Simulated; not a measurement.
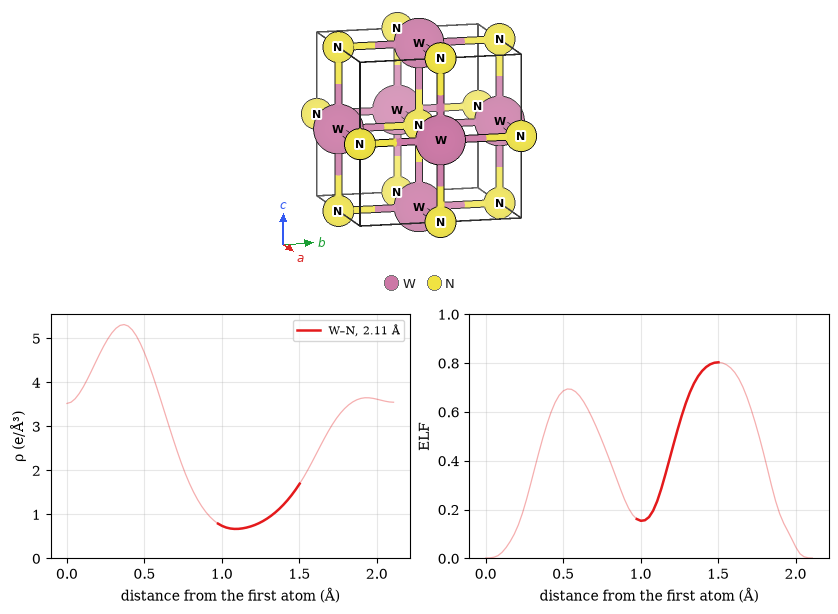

Figure 1: W3N4. Valence charge density (pseudo) and electron localisation function along straight lines between neighbouring atoms. Thin, pale parts lie inside the atomic spheres. The structure is drawn too.

Space group Pm-3m.

Method: DFT PBE, scalar-relativistic, plane waves, PAW.

The density is the valence pseudo-density of a PAW calculation; it isn't the true density close to the nuclei.

```
W N
1.0
     4.21614    0.00000    0.00000
     0.00000    2.98126    2.98126
     0.00000   -2.98126    2.98126
W N
3 4
Direct
  0.00000 0.50000 0.50000
  0.50000 0.50000 0.00000
  0.50000 0.00000 0.50000
  0.50000 0.50000 0.50000
  0.00000 0.00000 0.50000
  0.00000 0.50000 0.00000
  0.50000 0.00000 0.00000
```

What can be read from the curves?

W–N (2.11 Å): ρ at the midpoint is about 0.68 e/Å³; the ELF peaks at about 0.80 in the valence shell of N, 0.6 Å from its nucleus, and is about 0.15 at the midpoint.

A run of the PBE single point behind this (7 atoms in its input) took 8.8 s of wall time on 2 threads of Arm Neoverse V1, with a peak memory of 0.45 GiB. The host was shared with other jobs. The program was a development build.
